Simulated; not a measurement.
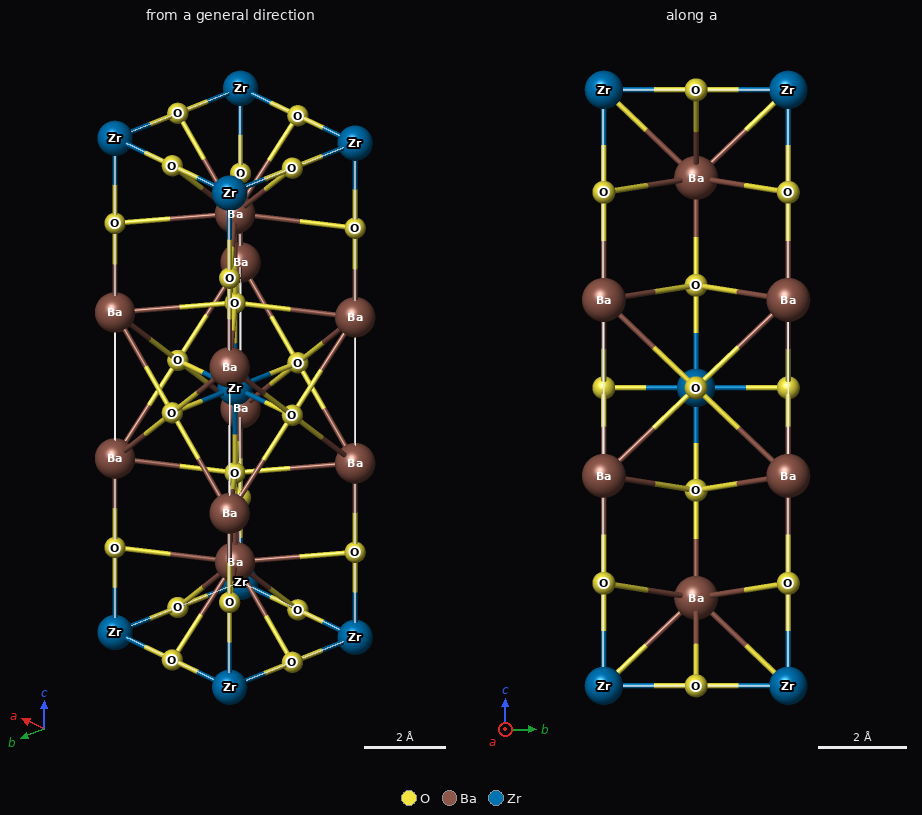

Structure drawing (ball-and-stick), viewed from a general direction and along the a axis. One conventional unit cell is framed, with atoms on its boundary repeated.

Unit-cell dimensions: a = 4.231 Å, b = 4.231 Å, c = 13.672 Å, α = 90.00°, β = 90.00°, γ = 90.00°.

What composition does the cell have?

Ba₂ZrO₄. The cell holds 4 Ba, 2 Zr, 8 O, counting shared atoms by their share.

Lattice type?

Body-centred tetragonal.

To which structure type does it belong?

K₂NiF₄ type.

To which atoms is each Zr bonded?

Six O in a distorted octahedral arrangement at about 2.1 to 2.4 Å.

What is Ba bonded to?

Nine O at about 2.5 to 3.0 Å.

Does the bonding give isolated units, chains, sheets or a framework?

With all bonds counted the structure is a three-dimensional framework. Leaving out the bonds to Ba, what remains is ZrO4 layers parallel to (001).

Where the cell comes from: a structure as deposited in the Crystallography Open Database, scaled to 101.9 % of the listed volume. No relaxation was applied. A calculation with the program used it as input.

At this level of theory the cell isn't at rest (stretched, at -8 GPa and force components up to 2.3 eV/Å), so its distances can differ from those at equilibrium, the more so the softer the solid.

Timing: the run behind this (7 atoms in its input) took 59 s (wall time) on one thread (processor not recorded). The program was a development build.
